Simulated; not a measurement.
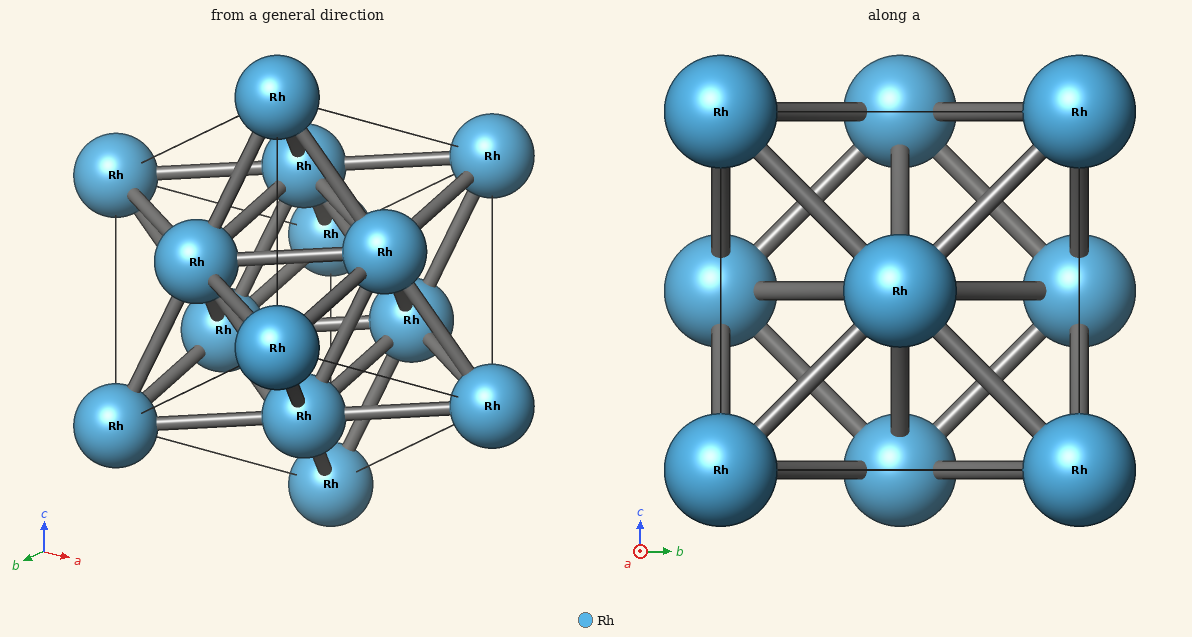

The image is a ball-and-stick drawing of a crystal, viewed from a general direction and along the a axis. The frame is the conventional unit cell; atoms at its boundary are shown with their periodic copies.

Question: How many atoms does the box hold, once sharing is allowed for?

Answer: 4 (rhodium), counting shared atoms by their share.

Question: Which of the Bravais lattices applies?

Answer: Face-centred cubic.

Question: What is the Hermann-Mauguin symbol of the space group?

Answer: Fm-3m (No. 225), with Rh on 4a.

Question: What is the name of this structure type?

Answer: Face-centred cubic (Cu type).

Question: In how many dimensions do the bonds extend?

Answer: The bonds build a three-dimensional framework.

The cell started as a structure as deposited in the Crystallography Open Database. The cell was then strained or its atoms displaced on purpose. The program was used for an electronic-structure calculation on it.

At this level of theory the run's own cell isn't at rest (compressed, at 20 GPa), so its distances can differ from those at equilibrium, the more so the softer the solid.

Run time: the PBEsol single point behind this needed 2 s of wall time on one thread of Intel Xeon Platinum 8488C (Sapphire Rapids), with a peak memory of 0.36 GiB. The command was `dft run input.yaml --threads 1 --pin off --max-ram 2560MiB --backend cpu --events-out ev --progress --plain --runs-dir out`. The host was shared, and the program was a development build.
